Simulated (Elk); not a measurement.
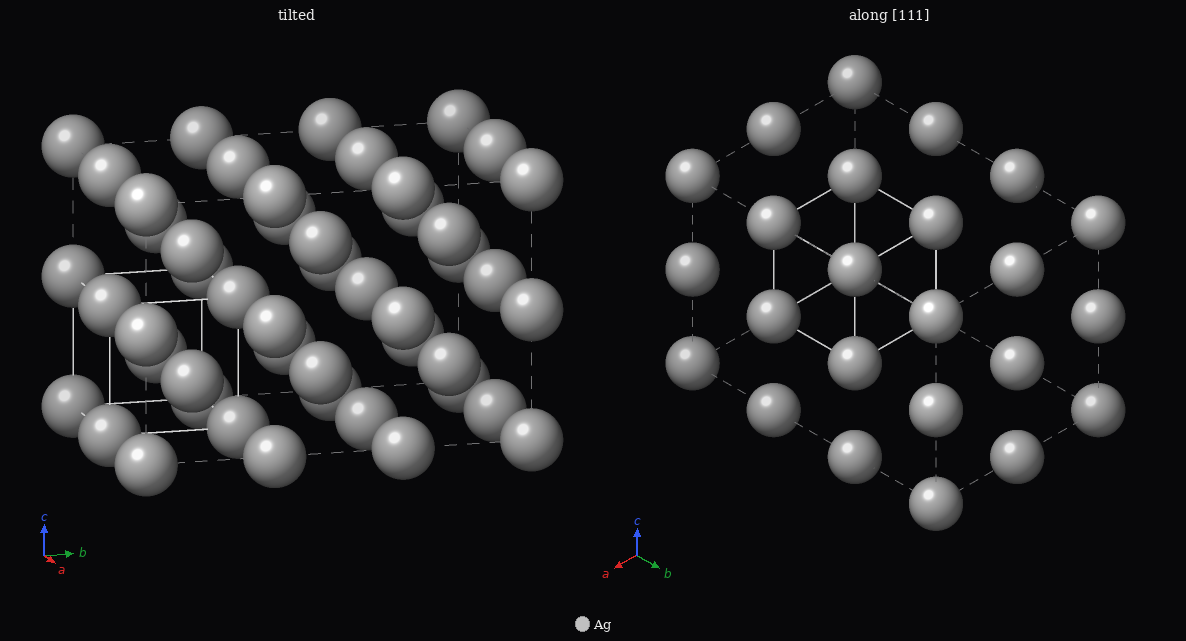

Drawn in the spheres-only manner and seen slightly off an axis and along [111]. Shown are 2×3×2 repeats of the conventional unit cell, one of them outlined in solid lines. Cell: a = 3.311 Å, b = 3.311 Å, c = 3.311 Å, α = 90.00°, β = 90.00°, γ = 90.00°.

The element is silver. It is body-centred cubic, space group Im-3m (No. 229). Type of structure: body-centred cubic (W type). The cell holds two atoms. The neighbours of Ag are eight Ag in a cubic arrangement at about 2.9 Å.

Origin of the cell: a structure listed in the Materials Project. Earlier steps of the study may have refined or changed the cell and positions. It was run through Elk as a DFT input.

Cost: the Elk run behind this needed 23 s on one thread (processor not recorded). The command was `OMP_NUM_THREADS=1 elk`.
